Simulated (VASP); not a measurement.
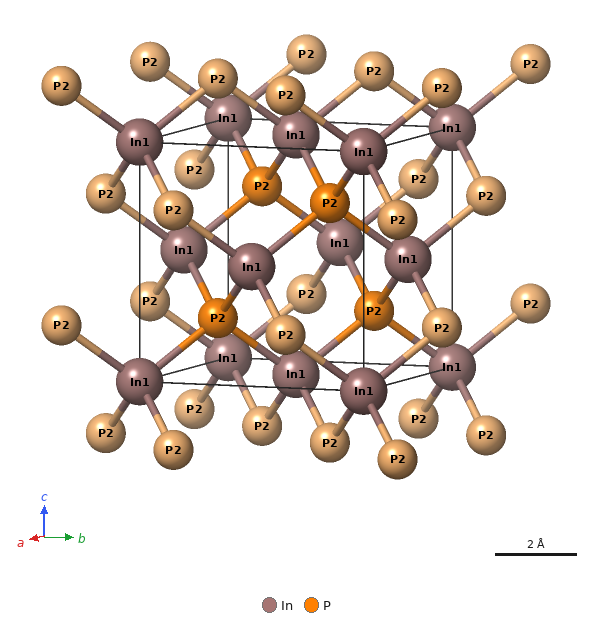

The structure as given in the input (ball-and-stick view of the cell 4 times as large as that of the calculation, set on its symmetry axes, seen slightly off an axis; neighbours outside the cell are drawn fainter; atoms are numbered from 1 in the order of the input).

## InP: geometry relaxation

System: InP (F-43m, 2 atoms in the cell).
Method: Kohn-Sham DFT of a periodic cell, PBEsol, VASP PAW PBE potentials, recommended, no spin polarisation (VASP 6.6.1).

The structure derives from an entry of the Crystallography Open Database.

### OSZICAR
```
N       E                     dE             d eps       ncg     rms          rms(c)
DAV:   1     0.117950028173E+03    0.11795E+03   -0.92549E+03   759   0.165E+03
DAV:   2    -0.412093226288E+00   -0.11836E+03   -0.11442E+03   784   0.344E+02
DAV:   3    -0.923705348320E+01   -0.88250E+01   -0.87058E+01   969   0.954E+01
DAV:   4    -0.948886674146E+01   -0.25181E+00   -0.25164E+00   911   0.176E+01
DAV:   5    -0.949847210873E+01   -0.96054E-02   -0.96048E-02  1123   0.303E+00    0.491E+00
RMM:   6    -0.914850300885E+01    0.34997E+00   -0.51965E-01   767   0.765E+00    0.273E+00
RMM:   7    -0.912425623416E+01    0.24247E-01   -0.27348E-01   771   0.319E+00    0.111E+00
RMM:   8    -0.912008147642E+01    0.41748E-02   -0.30089E-02   822   0.284E+00    0.221E-01
RMM:   9    -0.912100700506E+01   -0.92553E-03   -0.14308E-02   812   0.116E+00    0.144E-01
RMM:  10    -0.912130803022E+01   -0.30103E-03   -0.37086E-03  1004   0.681E-01    0.133E-01
RMM:  11    -0.912135419408E+01   -0.46164E-04   -0.39161E-04   874   0.190E-01    0.685E-02
RMM:  12    -0.912139932092E+01   -0.45127E-04   -0.90789E-05   796   0.994E-02    0.448E-02
RMM:  13    -0.912139302322E+01    0.62977E-05   -0.26286E-05  1000   0.558E-02    0.185E-02
RMM:  14    -0.912139279188E+01    0.23135E-06   -0.62502E-06   948   0.195E-02    0.149E-02
RMM:  15    -0.912139281753E+01   -0.25649E-07   -0.93895E-07   744   0.836E-03
   1 F= -.91213928E+01 E0= -.91213928E+01  d E =-.912139E+01
```

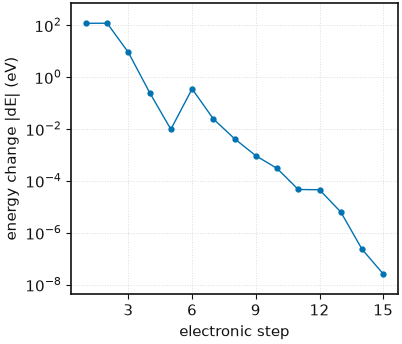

Convergence of the self-consistent field: energy change |dE| against the electronic step. It takes 15 electronic steps. The density is held fixed in the first few steps, and dE rises again when its update begins.

### Parts of OUTCAR
```
EDIFF = 1E-7
   EDIFFG = -0.01
   ENCUT = 600
   GGA = PS
   IBRION = 2
   ISIF = 2
   ISMEAR = 0
   LASPH = T
   LREAL = F
   NELM = 80
   NSW = 40
   PREC = Accurate

 ion  position               nearest neighbor table
   1  0.000  0.000  0.000-   2 2.60   2 2.60   2 2.60   2 2.60
   2  0.250  0.250  0.250-   1 2.60   1 2.60   1 2.60   1 2.60

  LATTYP: Found a face centered cubic cell.
 ALAT       =     5.9939587792

  Lattice vectors:

 A1 = (   0.0000000000,   2.9969793896,   2.9969793896)
 A2 = (   2.9969793896,   0.0000000000,   2.9969793896)
 A3 = (   2.9969793896,   2.9969793896,   0.0000000000)

Analysis of symmetry for initial positions (statically):
=====================================================================
 Subroutine PRICEL returns:
 Original cell was already a primitive cell.

 Routine SETGRP: Setting up the symmetry group for a
 face centered cubic supercell.

 Subroutine GETGRP returns: Found 24 space group operations
 (whereof 24 operations were pure point group operations)
 out of a pool of 48 trial point group operations.

The static configuration has the point symmetry T_d .

Analysis of symmetry for dynamics (positions and initial velocities):
=====================================================================
 Subroutine PRICEL returns:
 Original cell was already a primitive cell.

 Routine SETGRP: Setting up the symmetry group for a
 face centered cubic supercell.

 Subroutine GETGRP returns: Found 24 space group operations
 (whereof 24 operations were pure point group operations)
 out of a pool of 48 trial point group operations.

The dynamic configuration has the point symmetry T_d .

 Subroutine INISYM returns: Found 24 space group operations
 (whereof 24 operations are pure point group operations),
 and found     1 'primitive' translations

----------------------------------------------------------------------------------------

                                     Primitive cell

  volume of cell :      53.8371

  direct lattice vectors                    reciprocal lattice vectors
     0.000000000  2.996979390  2.996979390    -0.166834647  0.166834647  0.166834647
     2.996979390  0.000000000  2.996979390     0.166834647 -0.166834647  0.166834647
     2.996979390  2.996979390  0.000000000     0.166834647  0.166834647 -0.166834647

  length of vectors
     4.238368899  4.238368899  4.238368899     0.288966086  0.288966086  0.288966086

  position of ions in fractional coordinates (direct lattice)
     0.000000000  0.000000000  0.000000000
     0.250000000  0.250000000  0.250000000

  ion indices of the primitive-cell ions
   primitive index   ion index
                 1           1
                 2           2

----------------------------------------------------------------------------------------

 KPOINTS: k-points

Automatic generation of k-mesh.
 Grid dimensions read from file:
 generate k-points for:    8    8    8

 Generating k-lattice:

  Cartesian coordinates                     Fractional coordinates (reciprocal lattice)
    -0.020854331  0.020854331  0.020854331     0.125000000  0.000000000  0.000000000
     0.020854331 -0.020854331  0.020854331     0.000000000  0.125000000  0.000000000
     0.020854331  0.020854331 -0.020854331     0.000000000  0.000000000  0.125000000

  Length of vectors
     0.036120761  0.036120761  0.036120761

  Shift w.r.t. Gamma in fractional coordinates (k-lattice)
     0.000000000  0.000000000  0.000000000

 Subroutine IBZKPT returns following result:
 ===========================================

 Found     29 irreducible k-points:

 Following reciprocal coordinates:
            Coordinates               Weight
  0.000000  0.000000  0.000000      1.000000
  0.125000  0.000000  0.000000      8.000000
  0.250000  0.000000  0.000000      8.000000
  0.375000  0.000000  0.000000      8.000000
  0.500000  0.000000  0.000000      4.000000
  0.125000  0.125000  0.000000      6.000000
  0.250000  0.125000  0.000000     24.000000
  0.375000  0.125000  0.000000     24.000000
  0.500000  0.125000  0.000000     24.000000
 -0.375000  0.125000  0.000000     24.000000
 -0.250000  0.125000  0.000000     24.000000
 -0.125000  0.125000  0.000000     12.000000
  0.250000  0.250000  0.000000      6.000000
  0.375000  0.250000  0.000000     24.000000
  0.500000  0.250000  0.000000     24.000000
 -0.375000  0.250000  0.000000     24.000000
 -0.250000  0.250000  0.000000     12.000000
  0.375000  0.375000  0.000000      6.000000
  0.500000  0.375000  0.000000     24.000000
 -0.375000  0.375000  0.000000     12.000000
  0.500000  0.500000  0.000000      3.000000
  0.375000  0.250000  0.125000     24.000000
  0.500000  0.250000  0.125000     48.000000
 -0.375000  0.250000  0.125000     24.000000
 [... further k-points ...]
   k-points           NKPTS =     29   k-points in BZ     NKDIM =     29   number of bands    NBANDS=     13
   number of dos      NEDOS =    301   number of ions     NIONS =      2
   total plane-waves  NPLWV =  46656
   dimension x,y,z NGX =    36 NGY =   36 NGZ =   36
   dimension x,y,z NGXF=    72 NGYF=   72 NGZF=   72
   ions per type =               1   1
   NGX,Y,Z   is equivalent  to a cutoff of  14.12, 14.12, 14.12 a.u.
   NGXF,Y,Z  is equivalent  to a cutoff of  28.24, 28.24, 28.24 a.u.
 SYSTEM =  unknown system
   PREC   = accura    normal or accurate (medium, high low for compatibility)
   ISTART =      0    job   : 0-new  1-cont  2-samecut
   ICHARG =      2    charge: 1-file 2-atom 10-const
   ISPIN  =      1    spin polarized calculation?
   LNONCOLLINEAR =      F non collinear calculations
   LSORBIT =      F    spin-orbit coupling
   LASPH  =      T    aspherical Exc in radial PAW
   ENCUT  =  600.0 eV  44.10 Ry    6.64 a.u.   8.47  8.47  8.47*2*pi/ulx,y,z
   NELM   =     80;   NELMIN=  2; NELMDL= -5     # of ELM steps
   EDIFF  = 0.1E-06   stopping-criterion for ELM
   LREAL  =      F    real-space projection
   EDIFFG = -.1E-01   stopping-criterion for IOM
   NSW    =     40    number of steps for IOM
   IBRION =      2    ionic relax: 0-MD 1-quasi-New 2-CG
   NFREE  =      1    steps in history (QN), initial steepest desc. (CG)
   ISIF   =      2    stress and relaxation
   ISYM   =      2    0-nonsym 1-usesym 2-fastsym
   POTIM  = 0.5000    time-step for ionic-motion
   TEBEG  =    0.0;   TEEND  =   0.0 temperature during run
   PSTRESS=    0.0 pullay stress
   NELECT =      18.0000    total number of electrons
   NUPDOWN=      -1.0000    fix difference up-down
   EMIN   =  10.00;   EMAX   =-10.00  energy-range for DOS
   EFERMI =   0.00;   METHOD = LEGACY
   ISMEAR =     0;   SIGMA  =   0.03  broadening in eV -4-tet -1-fermi 0-gaus
   EFERMI_NEDOS =   21; number of points for ismear=-14 and -15
   IALGO  =     68    algorithm
   IMIX   =      4    mixing-type and parameters
     AMIX     =   0.40;   BMIX     =  1.00
     AMIX_MAG =   1.60;   BMIX_MAG =  1.00
  volume/ion in A,a.u.               =      26.92       181.66
  Fermi-wavevector in a.u.,A,eV,Ry     =   1.136245  2.147191 17.565832  1.291052
  Thomas-Fermi vector in A             =   2.272950
   LORBIT       =      0    0 simple, 1 ext, 2 COOP (PROOUT), +10 PAW based schemes
   GGA     = PS    functional components
   LHFCALC =     F    Hartree Fock is set to
   AEXX    =    0.0000 exact exchange contribution
   IVDW    =     0    specifies the selected vdW correction
   LEPSILON=     F    determine dielectric tensor
   LRPA    =     F    only Hartree local field effects (RPA)
 conjugate gradient relaxation of ions
 non-spin polarized calculation
 RMM-DIIS sequential band-by-band and
 Gauss-broadening in eV      SIGMA  =   0.03
  energy-cutoff  :      600.00
  volume of cell :       53.84
 maximum number of plane-waves:      1817
 NGX is ok and might be reduce to    36
   NGX = 17   NGY = 17   NGZ = 17

 number of electron      18.0000001 magnetization

 Free energy of the ion-electron system (eV)
  ---------------------------------------------------
  ext. energy  EPLUGINS =         0.00000000
  ---------------------------------------------------
  free energy    TOTEN  =        -9.12139282 eV

  energy without entropy =       -9.12139282  energy(sigma->0) =       -9.12139282

 E-fermi :   4.5078     XC(G=0):  -9.1858     alpha+bet :-10.3796

 val. band max:        4.3816216787   @ k =   0.0000   0.0000   0.0000
 cond. band min:       4.6355001153   @ k =   0.0000   0.0000   0.0000
 fundamental gap:      0.2538784366
 Fermi energy:         4.5078268610

 k-point     1 :       0.0000    0.0000    0.0000
  band No.  band energies     occupation
      1      -9.6451      2.00000
      2      -9.6451      2.00000
      3      -9.6451      2.00000
      4      -9.5216      2.00000
      5      -9.5216      2.00000
      6      -6.7231      2.00000
      7       4.3816      2.00000
      8       4.3816      2.00000
      9       4.3816      2.00000
     10       4.6355      0.00000
     11       8.3938      0.00000
     12       8.3938      0.00000
     13       8.3938      0.00000

 k-point     2 :       0.1250    0.0000    0.0000
  band No.  band energies     occupation
      1      -9.6595      2.00000
      2      -9.6391      2.00000
      3      -9.6391      2.00000
      4      -9.5215      2.00000
      5      -9.5215      2.00000
      6      -6.5615      2.00000
      7       2.7847      2.00000
      8       4.2125      2.00000
      9       4.2125      2.00000
     10       5.7059      0.00000
     11       8.4824      0.00000
     12       8.6515      0.00000
     13       8.6515      0.00000

 k-point     3 :       0.2500    0.0000    0.0000
  band No.  band energies     occupation
      1      -9.6929      2.00000
      2      -9.6263      2.00000
      3      -9.6263      2.00000
      4      -9.5194      2.00000
      5      -9.5194      2.00000
      6      -6.1114      2.00000
      7       1.0145      2.00000
      8       3.8726      2.00000
      9       3.8726      2.00000
     10       5.8957      0.00000
     11       9.0565      0.00000
     12       9.0565      0.00000
     13       9.4210      0.00000

 k-point     4 :       0.3750    0.0000    0.0000
  band No.  band energies     occupation
      1      -9.7249      2.00000
      2      -9.6167      2.00000
      3      -9.6167      2.00000
      4      -9.5141      2.00000
      5      -9.5141      2.00000
      6      -5.5171      2.00000
      7      -0.4466      2.00000
      8       3.5941      2.00000
      9       3.5941      2.00000
     10       5.7107      0.00000
     11       9.1402      0.00000
     12       9.1402      0.00000
     13      10.7159      0.00000

 k-point     5 :       0.5000    0.0000    0.0000
  band No.  band energies     occupation
      1      -9.7377      2.00000
      2      -9.6137      2.00000
      3      -9.6137      2.00000
      4      -9.5108      2.00000
      5      -9.5108      2.00000
      6      -5.1870      2.00000
      7      -1.0767      2.00000
      8       3.4911      2.00000
      9       3.4911      2.00000
     10       5.6230      0.00000
     11       9.1038      0.00000
     12       9.1038      0.00000
     13      11.1885      0.00000

 [... the levels of 18 k-points are left out ...]

 k-point    24 :      -0.3750    0.2500    0.1250
  band No.  band energies     occupation
      1      -9.7498      2.00000
      2      -9.6061      2.00000
      3      -9.5899      2.00000
      4      -9.5257      2.00000
      5      -9.5111      2.00000
      6      -4.9019      2.00000
      7      -0.9319      2.00000
      8       1.8648      2.00000
      9       2.8841      2.00000
     10       7.2849      0.00000
     11       8.4883      0.00000
     12      10.0479      0.00000
     13      11.3109      0.00000

 [... further k-points ...]

------------------------ aborting loop because EDIFF is reached ----------------------------------------

  FORCE on cell =-STRESS in cart. coord.  units (eV):
  Direction    XX          YY          ZZ          XY          YZ          ZX
  --------------------------------------------------------------------------------------
  -------------------------------------------------------------------------------------
  Total       -1.1314880     -1.1314880     -1.1314880     -0.0000000     -0.0000000     -0.0000000
  in kB      -33.6728027    -33.6728027    -33.6728027     -0.0000000     -0.0000000     -0.0000000
  external PRESSURE =     -33.6728027 kB  Pullay stress =       0.0000000 kB

 VOLUME and BASIS-vectors are now :
 -----------------------------------------------------------------------------
  energy-cutoff  :      600.00
  volume of cell :       53.84
      direct lattice vectors                 reciprocal lattice vectors
     0.000000000  2.996979390  2.996979390    -0.166834647  0.166834647  0.166834647
     2.996979390  0.000000000  2.996979390     0.166834647 -0.166834647  0.166834647
     2.996979390  2.996979390  0.000000000     0.166834647  0.166834647 -0.166834647

 POSITION                                       TOTAL-FORCE (eV/Angst)
 -----------------------------------------------------------------------------------
      0.00000      0.00000      0.00000         0.000000      0.000000      0.000000
      1.49849      1.49849      1.49849        -0.000000     -0.000000     -0.000000
 -----------------------------------------------------------------------------------
    total drift:                                0.000000      0.000000      0.000000

  FREE ENERGIE OF THE ION-ELECTRON SYSTEM (eV)
  ---------------------------------------------------
  free  energy   TOTEN  =        -9.1213928175 eV

  energy  without entropy=       -9.1213928175  energy(sigma->0) =       -9.12139282

 reached required accuracy - stopping structural energy minimisation
```

### CONTCAR
```
InP
   1.00000000000000
     0.0000000000000000    2.9969793895999999    2.9969793895999999
     2.9969793895999999    0.0000000000000000    2.9969793895999999
     2.9969793895999999    2.9969793895999999    0.0000000000000000
  In              P
     1     1
Direct
     0.0000000000000000    0.0000000000000000    0.0000000000000000
     0.2500000000000000    0.2500000000000000    0.2500000000000000

  0.00000000E+00  0.00000000E+00  0.00000000E+00
  0.00000000E+00  0.00000000E+00  0.00000000E+00
```

This output came from the following input.

### INCAR
```
ALGO = Fast ; EDIFF = 1E-7
EDIFFG = -0.01 ; ENCUT = 600
GGA = PS ; IBRION = 2
ISIF = 2 ; ISMEAR = 0
LASPH = T ; LCHARG = F
LREAL = F ; LWAVE = F
NELM = 80 ; NSW = 40
PREC = Accurate ; SIGMA = 0.03
```

### KPOINTS
```
k-points
0
Gamma
  8 8 8
```

### POSCAR
```
InP                                     
1.0
    0.0000000000      2.9969793896      2.9969793896
    2.9969793896      0.0000000000      2.9969793896
    2.9969793896      2.9969793896      0.0000000000
  In              P             
     1     1
Direct
     0.0000000000000000    0.0000000000000000    0.0000000000000000
     0.2500000000000000    0.2500000000000000    0.2500000000000000
```

Command:
```bash
cat potpaw_PBE.64/In_d/POTCAR potpaw_PBE.64/P/POTCAR > POTCAR
mpirun -np 1 vasp_std > vasp.out
```

### Summary

| quantity | value |
| --- | --- |
| outcome | converged |
| space group (tolerance 0.01 Å) | F-43m (216) |
| electrons treated | 18 |
| free energy | −9.1214 eV |
| Fermi energy | 4.508 eV |
| gap on the k-point mesh | 0.25 eV |
| pressure | −3.37 GPa |
| final volume | 53.84 Å³ |
| largest force (length of the vector) | under 0.001 eV/Å |
| hardware | 1 thread of Intel Xeon @ 2.50GHz (Skylake/Cascade Lake), 64 GiB of memory available, shared host |
| wall time | 27 s |
| peak memory | 0.21 GiB |
